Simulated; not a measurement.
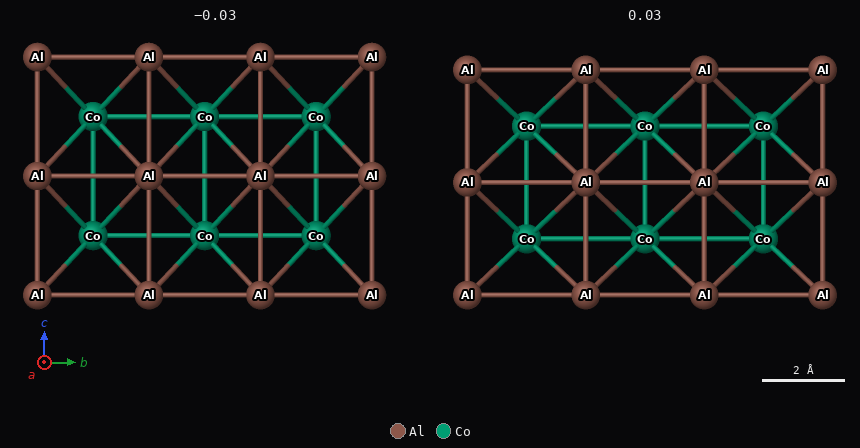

A crystal of AlCo (set up in Pm-3m), under biaxial strain in the a–b plane (c relaxed, atoms fixed by symmetry), with energies (extrapolated to zero smearing) counted from the relaxed crystal, which is the row at zero. The picture shows the first and the last member. Style: ball-and-stick. Shown: the cell of the calculation, repeated 1 × 3 × 2 with one cell outlined, along the a axis.

Computed with an electronic-structure code: DFT PBEsol, scalar-relativistic, plane waves, PAW. Set-up: plane-wave cutoff 420 eV; k-point mesh 18 × 18 × 18; occupations gaussian; smearing width 0.1 eV; no spin polarisation; force threshold 0.008 eV/Å.

```tsv
strain	energy (meV/atom)	a (Å)	c (Å)
−0.03	20.60	2.738	2.921
−0.02	?	?	?
−0.01	2.51	2.794	2.848
0.0	0.00	2.823	2.823
0.01	2.57	2.851	2.801
0.02	9.97	2.879	2.782
0.03	21.82	2.907	2.764
```

### Estimate the missing row from the others, and compare with the calculation.

A parabola through three neighbouring rows (−0.03, −0.01, 0.0) gives, with Lagrange weights, (0.3333)(20.60) + (1.0000)(2.51) + (−0.3333)(0.00) = 9.38 meV/atom. The calculation gives 9.73 meV/atom (a = 2.766 Å, c = 2.881 Å). The estimate is 0.35 meV/atom too low. From the first member to the last: Al–Al 2.738 → 2.907 Å, Co–Co 2.738 → 2.907 Å, Co–Co 2.921 → 2.764 Å.

The whole series:

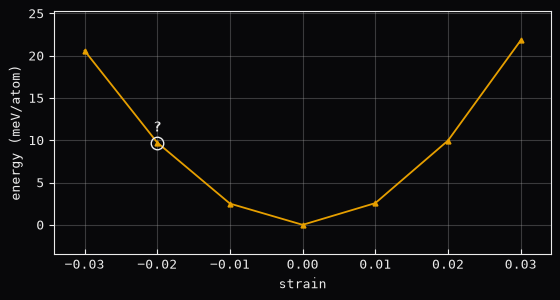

Wall-clock times with 2 atoms in the input, where recorded: PBEsol single point, 4.2 s on one thread of Intel Xeon Platinum 8488C (Sapphire Rapids); PBEsol cell relaxation (6 runs), 28 to 73 s each on one thread of AMD EPYC 7R43 (Zen 3). Each time covers all that its run computed. The hosts were shared, so the times are rough. The program was a development build.
